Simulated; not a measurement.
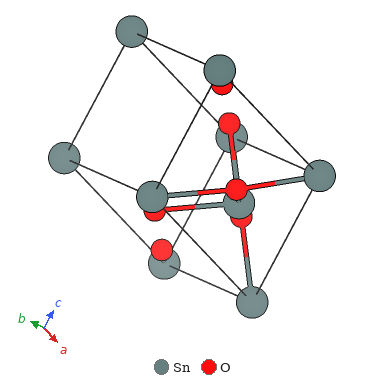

System: SnO₂, space group I4_1/amd (No. 141). The picture shows the cell.

Starting cell:
```
CELL_PARAMETERS angstrom
-1.98611 1.98611 5.09017
1.98611 -1.98611 5.09017
1.98611 1.98611 -5.09017
ATOMIC_POSITIONS crystal
Sn 0.75000 0.25000 0.50000
Sn 0.00000 0.00000 0.00000
O 0.79700 0.79700 0.00000
O 0.95300 0.45300 0.50000
O 0.20300 0.20300 0.00000
O 0.54700 0.04700 0.50000
```

Computed with an electronic-structure code: all atoms of one element of a crystal moved along a line, all else fixed, by plane-wave density functional theory with PAW datasets, free energies less that of the undisturbed cell; scalar-relativistic. Level: LDA, no spin polarisation.

- wave cutoff: 420 eV
- k mesh: 10×10×10
- occupations: Gaussian
- smearing width: 0.05 eV
- k shift: (0, 0, 0) (mesh steps)
- start: relaxed
- moved element: Sn
- direction: (1, 0, 0) (Cartesian unit vector)

Predict the energy change against displacement. The displacement takes the values −0.20, −0.10, 0.00, 0.05, 0.15 Å.

The energy rises on both sides of the starting structure, which is therefore the lowest of these points. The energy change is 0.7426 eV/cell at displacement −0.20 Å and 0.3978 eV/cell at 0.15 Å; the lowest computed point is at displacement 0.00 Å (0.0000 eV/cell), and no other minimum shows among the points.

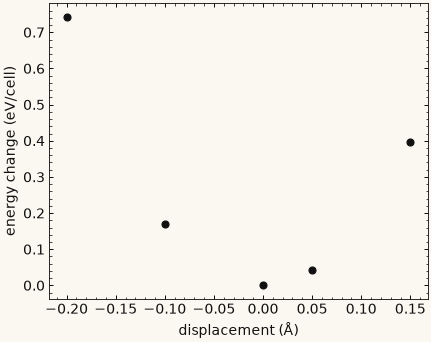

Cost: 5 of the runs behind this (LDA single point; inputs of 6 atoms) took 11 to 52 s of wall time each (median 47 s), on one thread of virtual AMD Turin (Zen 5). Launch command: `dft run input.yaml --threads 1 --pin off --max-ram 2560MiB --backend cpu --events-out ev --progress --plain --runs-dir out`. The hosts were shared with other jobs. The program was a development build.
